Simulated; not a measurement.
## A point defect in InP: an electron-density study

Supercell: a = 12.43 Å, b = 12.43 Å, c = 12.43 Å, α = 60.00°, β = 60.00°, γ = 60.00°.

All numbers below come from DFT PBE, scalar-relativistic, plane waves, PAW.

Core electrons are frozen (PAW), so the maps are meaningful between the atoms, not at the nuclei.

Part 1: The defect

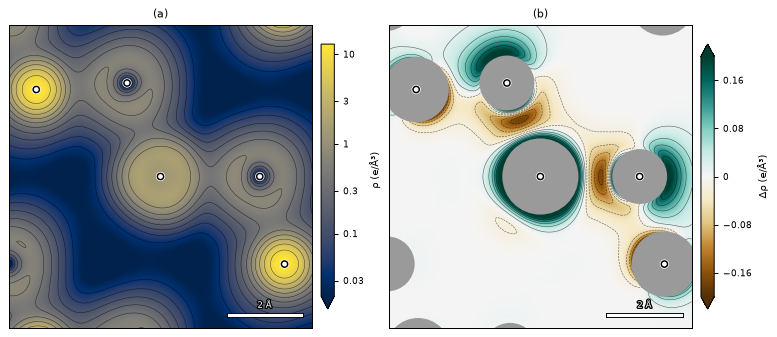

A point defect in InP, in a 54-site supercell (relaxed): (a) valence pseudo-density and (b) its difference from the perfect crystal, on a plane through the defect site (centre) and two of its neighbours; periodic copies of the defect may show near the edges. Circles mark nuclei; grey discs cover the cores in (b).

Host space group F-43m; k mesh 1×1×1 (Γ alone, too coarse to place levels well against the band edges), Gaussian smearing of 0.05 eV; spin-polarised. The defect started at one place with small seeded moments; other sites and spin states weren't tried.

Q: Which defect is it: interstitial Li, La on an indium site or a phosphorus vacancy?

A: La on an indium site: the site holds an atom whose density differs from that of its host twins. Counted by group, the number of valence electrons is unchanged (the map also holds any semicore shells that the PAW files keep).

Part 2: States near the Fermi level

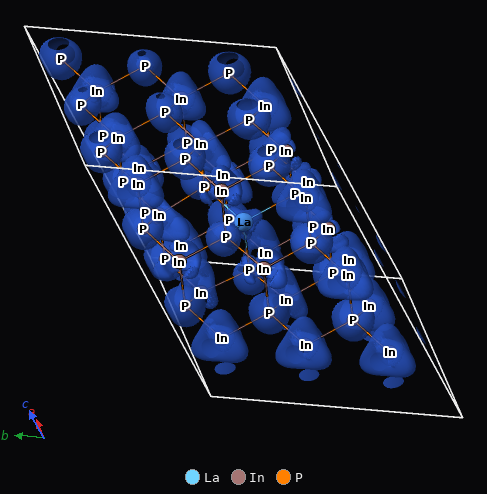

*La on an indium site in InP (54-site supercell, relaxed). Density of the Kohn–Sham states between +0.36 and +0.42 eV from the Fermi level (set midway between the highest filled and lowest empty level), scaled to one electron: blue surface at 0.0015 1/Å³, in the supercell (defect at the centre) seen at an oblique angle.*

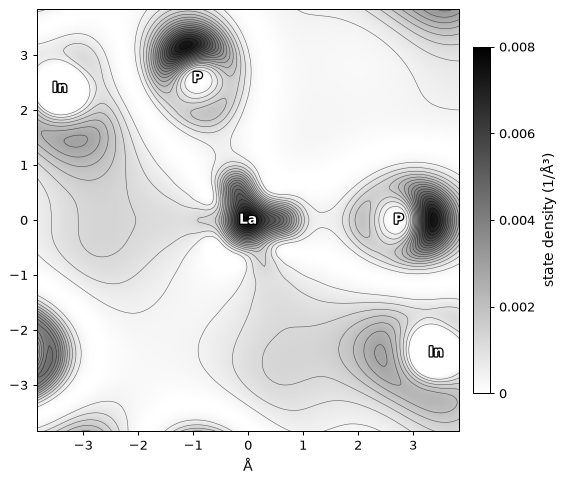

Also shown: a map on a plane through the defect site (centre) and two of its neighbours; periodic copies of the defect may show near the edges.

Q: Describe this state.

A: The summed density of these states is spread over much of the cell: about 10 % lies on the five atoms within 2.8 Å of the site, out of 54. Shares are sums over atomic cells sized by the Bader volumes. Projected on a minimal set of atomic orbitals, a measure other than the cells, its character is In 5s (50 %) and P 3s (45 %). The window holds 2 spin-orbitals, empty. The perfect supercell's gap on this k mesh is 0.7 eV (semilocal functionals narrow gaps, and a coarse mesh can miss the band edges).

Part 3: Changing the charge

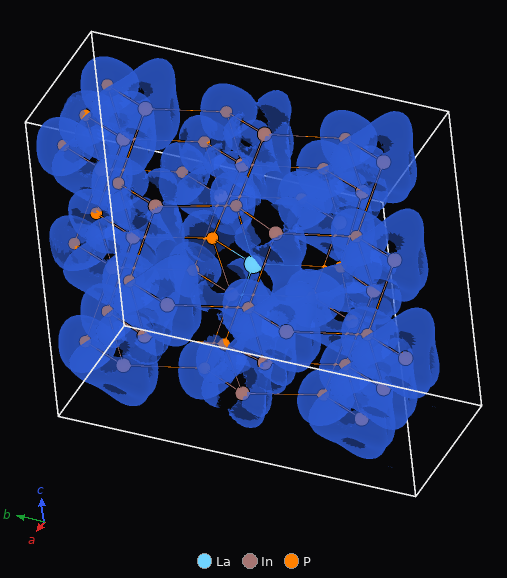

La on an indium site in InP (54-site supercell, charge −1 at the neutral defect's positions). Change of density from the neutral defect, for each electron added, positive where density is gained: blue surfaces at +0.0015, none at −0.0015 1/Å³, in the supercell (defect at the centre) seen at an oblique angle (the regions close to the nuclei are left out). Cores are masked to 1.0 Å (La), 0.9 Å (In) and 0.8 Å (P).

Host space group F-43m; k mesh 1×1×1 (Γ alone, too coarse to place levels well against the band edges), Gaussian smearing of 0.05 eV; spin-polarised; the charge is compensated by a uniform background, with no correction for the cell's size. The defect started at one place with small seeded moments; other sites and spin states weren't tried.

Q: Where does the charge come from or go?

A: The map is the change of the whole density, so it holds the host's screening as well as the carrier: under 10 % of it stands above the even share that like atoms far from the site hold, and about 10 % lies on the five atoms within 2.8 Å of the site, out of 54.
Shares are sums over atomic cells sized by the Bader volumes.
Neither charge state keeps a moment in this calculation; in the one with an odd electron count both spins share partly filled bands, which isn't shown to be the ground state.
The charged cell has no gap at its Fermi level and the moment changes by less than the charge: the charge is exchanged largely with partly filled bands or levels, so in this small cell it isn't a clean charge state of the defect, whatever the isolated defect does.

Run times: 3.1 min (neutral defect), 8.8 s (perfect supercell), 2.1 min (state densities) and 4.1 min (charged defect), on 8 threads of Arm Neoverse N1, on a shared host.
